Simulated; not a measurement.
System: Li$_{2}$MnO$_{2}$.

Space group Immm; not relaxed (largest force 0.9 eV/Å); the calculation finds a residual pressure of about −9 GPa at this fixed cell; spin-polarised. Net moment 0.8 μB in the 10-atom cell of the calculation; other magnetic orders weren't tried. Another magnetic order may lie lower. The cell comes from a database of computed structures, not from a measurement.

Input

```
crystal:
  lattice:
    - [0.8490454698, 0.0, -4.6645001318]
    - [4.741275642, 0.0, 0.0]
    - [2.370637821, -5.0341776499, 0.0]
  atoms:
    - { symbol: Li, position: [0.5, 0.2763465, 0.447307] }
    - { symbol: Li, position: [0.0, 0.7763505, 0.447299] }
    - { symbol: Li, position: [0.5, 0.7236535, 0.552693] }
    - { symbol: Li, position: [0.0, 0.2236495, 0.552701] }
    - { symbol: Mn, position: [0.0, 0.5, 0.0], spin: -4.0 }
    - { symbol: Mn, position: [0.5, 0.0, 0.0], spin: 4.0 }
    - { symbol: O, position: [0.250006, 0.103458, 0.293035] }
    - { symbol: O, position: [0.749994, 0.603507, 0.293035] }
    - { symbol: O, position: [0.749994, 0.896542, 0.706965] }
    - { symbol: O, position: [0.250006, 0.396493, 0.706965] }
magnetization:
  spin_polarized: true
basis:
  ecutwfc: 420
  fft_grid_basis: typed
kpoints:
  mp_grid: { grid: [6, 6, 6] }
hamiltonian:
  xc: pbesol
  pseudopotentials: { kind: paw }
scf:
  occupations: { method: gaussian, width: 0.05 }
output:
  forces: true
  stress: true
  eigenvalues: true
  bader: true
  write_density: true
  volumetric_format: npy
  populations: true
  elf: true
```

Launched as:

```sh
dft run input.yaml --threads 2 --pin off --max-ram 4096MiB --backend cpu --events-out ev --progress --plain --runs-dir out
```

The picture shows the conventional cell of the magnetic structure (a = 4.74 Å, b = 10.07 Å, c = 4.74 Å, α = 90.00°, β = 100.32°, γ = 90.00°).

All numbers below come from an electronic-structure code, DFT PBEsol, scalar-relativistic, plane waves, PAW.

> What will a map of ρ − Σ ρ(atoms) show?

Li–O (1.98 Å): Δρ is +0.07 e/Å³ at the midpoint (close to a masked core, so read it with care).
- Mn–O (2.12 Å): Δρ is +0.04 e/Å³ at the midpoint (close to a masked core, so read it with care).
- Li–Li (2.43 Å): Δρ is −0.013 e/Å³ at the midpoint.
- Li–Mn (2.78 Å): Δρ is −0.03 e/Å³ at the midpoint.
- Over the whole cell, outside the masked cores, the largest gain lies at the edge of the masked core of O, and the largest loss lies at the edge of the masked core of Mn.
- The rearranged charge, half the integral of |Δρ|, is about 0.20 e an atom.
- Bader charges: Li +0.87, Mn +1.15 to +1.27 and O −1.47 e.

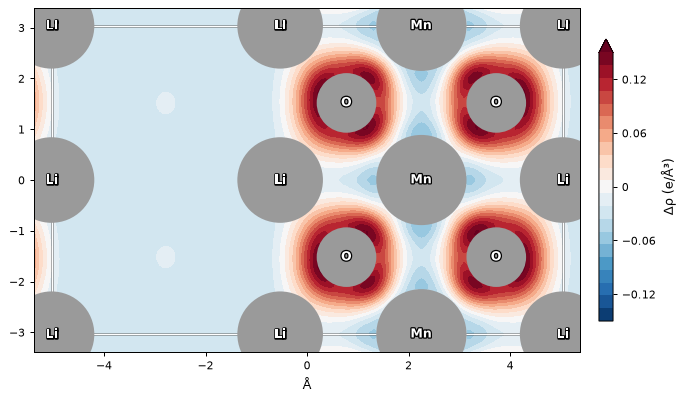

Computed deformation density: a map on the (101̄) plane of the conventional cell of the magnetic structure, with grey discs over the atomic cores.

Cores are masked to 0.8 Å (Li), 0.9 Å (Mn) and 0.6 Å (O).

In a PAW calculation such maps are meaningful between the atoms, not at the nuclei.

Caution: this solution isn't shown to be the electronic ground state.

Timing: the run behind this (10 atoms in its input) took 3.4 min of wall time on 2 threads of Arm Neoverse N1, with a peak memory of 0.77 GiB. The host was shared, so the time is rough. The program was a development build.
